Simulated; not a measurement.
Consider Rh.

Input file:

```
crystal:
  lattice:
    - [2.6571249719, 0.0, 0.0]
    - [-1.328562486, 2.4700496815, 0.0]
    - [0.0, 0.0, 8.0315990299]
  atoms:
    - { symbol: Rh, position: [0.0, 0.0, 0.0] }
    - { symbol: Rh, position: [0.3333333333, 0.6666666667, 0.25] }
    - { symbol: Rh, position: [0.0, 0.0, 0.5] }
    - { symbol: Rh, position: [0.6666666667, 0.3333333333, 0.75] }
basis:
  ecutwfc: 420
kpoints:
  mp_grid: { grid: [18, 18, 6] }
hamiltonian:
  xc: lda
  pseudopotentials: { kind: paw, paw: { folder: soft_1 } }
scf:
  occupations: { method: gaussian, width: 0.15 }
output:
  forces: true
  stress: true
  eigenvalues: true
  write_density: true
  write_potential: true
  elf: true
  volumetric_format: npy
```

Launched as:

```sh
dft run input.yaml --threads 2 --pin off --max-ram 4096MiB --backend cpu --events-out ev --progress --plain --runs-dir out
```

Below, planes, directions and counts refer to the conventional cell (a = 2.66 Å, b = 4.94 Å, c = 8.03 Å, α = 90.00°, β = 90.00°, γ = 90.00°).

Space group Cmcm; a point of a scan over the structure, not its minimum; a structure from a database of computed crystals, not necessarily the ambient phase; changed on purpose from its base cell (strain +e along x and -e along y -0.0367, strain +e along z and -e/2 along x and y -0.0733); computed pressure about 8 GPa in this cell; computed without spin polarisation; PAW files of the earlier set (soft_1).

Computed with an electronic-structure code, DFT LDA, scalar-relativistic, plane waves, PAW.

Question: Predict the valence pseudo-density and electron localisation function between the atoms.

Answer: Rh–Rh (2.66 Å): the density is about 0.39 e/Å³ at the midpoint; the ELF is about 0.25 at the midpoint; no localised pair shows between them.
Rh–Rh (2.80 Å): ρ is about 0.32 e/Å³ halfway; the ELF is about 0.25 at the midpoint (no shared electron pair shows on this line).

Question: Metal or insulator at this level of theory?

Answer: It has no gap at the Fermi level at this level of theory.

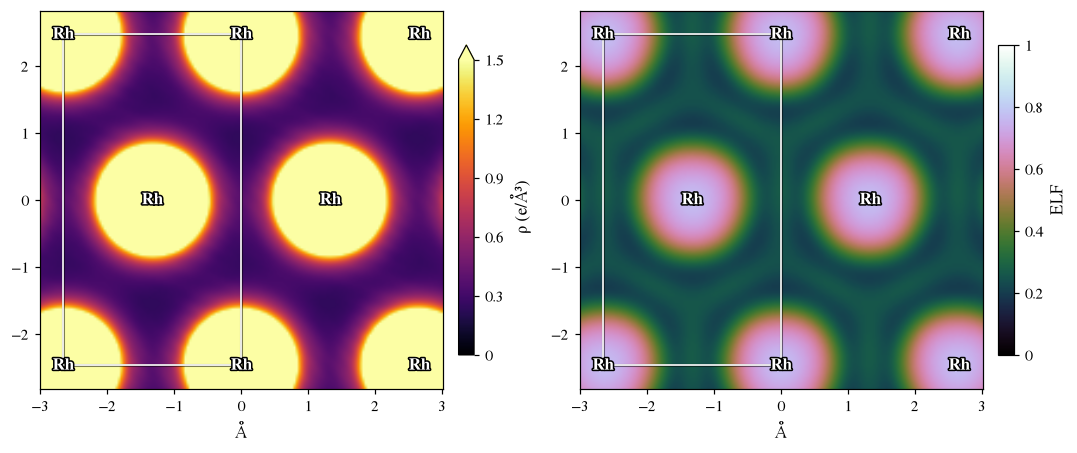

Computed valence pseudo-density and electron localisation function on the (001) plane of the conventional cell, in this order. 

Core electrons are frozen (PAW), and the valence fields are smoothed inside the atomic spheres.

Run time: the LDA single point behind this (4 atoms in its input) took 44 s of wall time on 2 threads of Arm Neoverse N1, with a peak memory of 0.7 GiB. The host was shared, so the time is rough. The program was a development build.
